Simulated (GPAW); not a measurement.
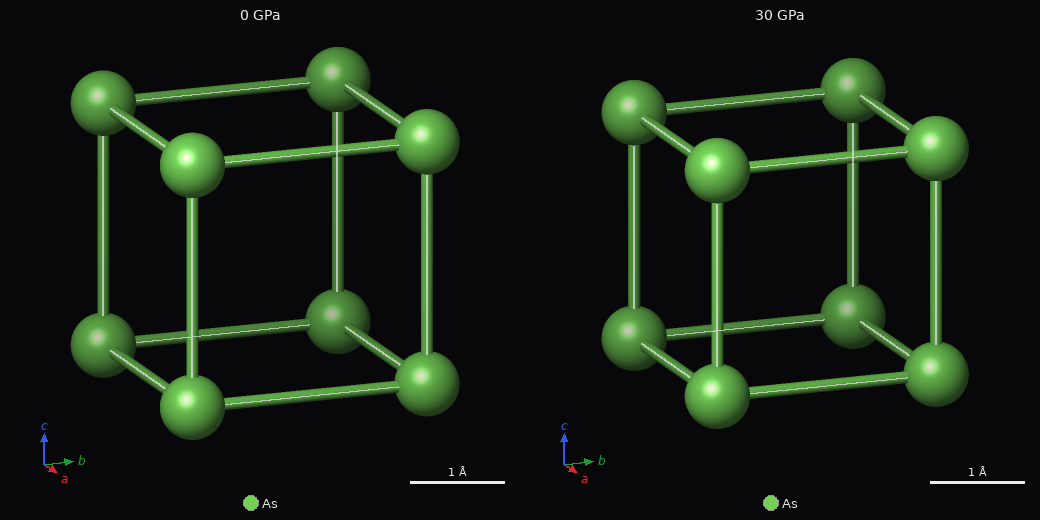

As, simple cubic (α-Po type), space group Pm-3m (No. 221), relaxed (cell and atoms) under a series of hydrostatic pressures; the conventional cell is drawn at the lowest and the highest, to one scale (sticks follow a distance rule). The start was a structure listed in the Materials Project. This isn't the form of As at room conditions, which is rhombohedral.

Alike in all runs: GPAW 26.7.0; functional PBEsol; potentials PAW data sets generated in the run's folder for this functional; cutoff 600 eV; k mesh 10 × 10 × 10 on the run's cell of 1 atom; occupations fermi-dirac, width 0.05 eV; no spin polarisation; no spin-orbit coupling.

| pressure (GPa) | volume (Å³/atom) | a (Å) |
| --- | --- | --- |
| 0.0 | 19.432 | 2.688 |
| 2.1 | 19.019 | 2.669 |
| 5.0 | 18.515 | 2.646 |
| 10.0 | 17.801 | 2.611 |
| 20.0 | ? | ? |
| 29.9 | 15.772 | 2.508 |

### What equation of state do the given rows imply, and what volume does it predict for the missing row?

The fit gives V0 = 19.43 Å³/atom, B0 = 96 GPa and B0′ = 3.9, which puts the volume at 20.0 GPa at 16.64 Å³/atom. The run gave volume 16.678 Å³/atom; a 2.555 Å.

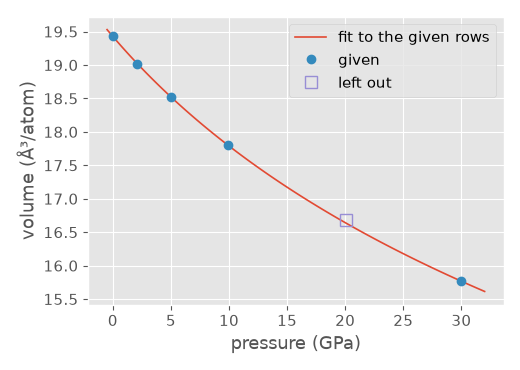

Volume against pressure, with the fit. The structure was kept in its own symmetry, so a change to another phase within this range wouldn't be seen.

Caveat: the grids may change between steps.

Cost: 6 timed runs behind this (PBEsol cell relaxation) took 16 to 21 s of wall time each (median 21 s), on one thread of Arm Neoverse V1. The hosts were shared, so the times are rough.
